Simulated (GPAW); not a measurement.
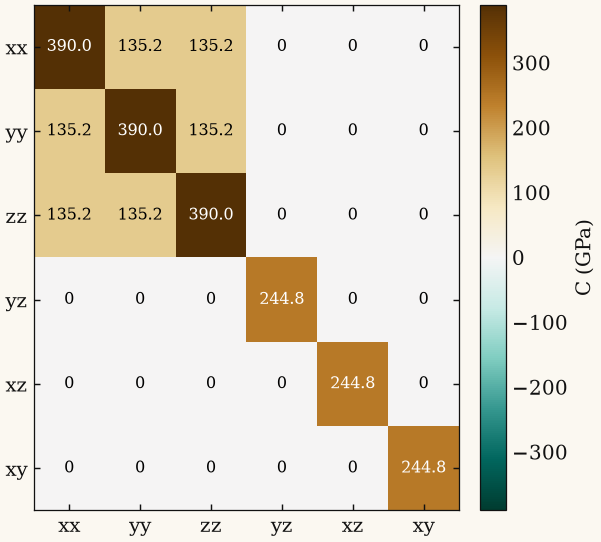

Stiffness matrix in Voigt order for SiC, space group F-43m (No. 216).

The cell shown is the relaxed one, at which the result was read.

All six eigenvalues of the matrix are positive (the least is 245 GPa), so the crystal is mechanically stable. Over all directions E runs from 320 to 536 GPa, a ratio of 1.67. E is 320 GPa along x, y and z alike, and 536 GPa along the body diagonal x + y + z. The Hill averages are K = 220 GPa and G = 188 GPa; K/G = 1.17.

Calculation (GPAW 26.7.0): PAW DFT in plane waves, on a grid or in atomic orbitals, no spin polarisation; elastic constants in Voigt order on the axes of the given cell. Level: PBE with D4.

- k mesh: 10×10×10
- occupations: Fermi–Dirac
- smearing width: 0.05 eV
- potentials: GPAW PAW data sets (gpaw data 1.2.1)
- wave cutoff: 800 eV
- read at: relaxed cell
- program settings: basis pw, grid held yes

The given structure:
```yaml
crystal:
  lattice:
    - [0.00000, 2.17996, 2.17996]
    - [2.17996, 0.00000, 2.17996]
    - [2.17996, 2.17996, 0.00000]
  atoms:
    - { symbol: Si, position: [0.00000, 0.00000, 0.00000] }
    - { symbol: C, position: [0.75000, 0.75000, 0.75000] }
```

Run time: the PBE+D4 elastic-constant run behind this (2 atoms in its input) took 5.7 min of wall time on one thread of Arm Neoverse V1. The host was shared, so the time is rough.
